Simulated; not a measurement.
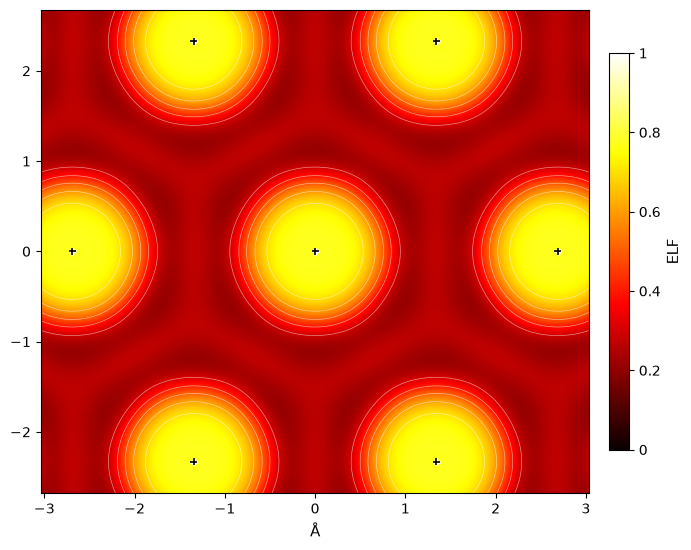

The electron localisation function on a plane through atoms (crosses mark nuclei in the plane).

Method: DFT PBE, scalar-relativistic, plane waves, PAW.

Candidates:
A. Rh, a = 2.69 Å, b = 2.69 Å, c = 13.02 Å, α = 90.00°, β = 90.00°, γ = 120.00°. Space group P-3m1; not relaxed (largest force 1.3 eV/Å); computed pressure about 10 GPa in this cell; computed without spin polarisation.
B. Sr2CoReO6, a = 7.94 Å, b = 7.94 Å, c = 7.94 Å, α = 90.00°, β = 90.00°, γ = 90.00°. Space group Fm-3m; started from the K2NaCrF6_225 prototype, which need not be the ambient phase; spin-polarised.

Q: Which candidate gave the map?

A: Candidate A: Rh on the (001) plane of the conventional cell, which holds Rh. Rh–Rh (2.69 Å): the ELF is about 0.25 at the midpoint; no shared electron pair shows on this line.

Wall times: PBE single point (6 atoms), 26 s on 2 threads; PBE cell relaxation (10 atoms), 1.8 min on one thread. They ran on Arm Neoverse V1. Each time covers all that its run computed. The hosts were shared with other jobs. The program was a development build.
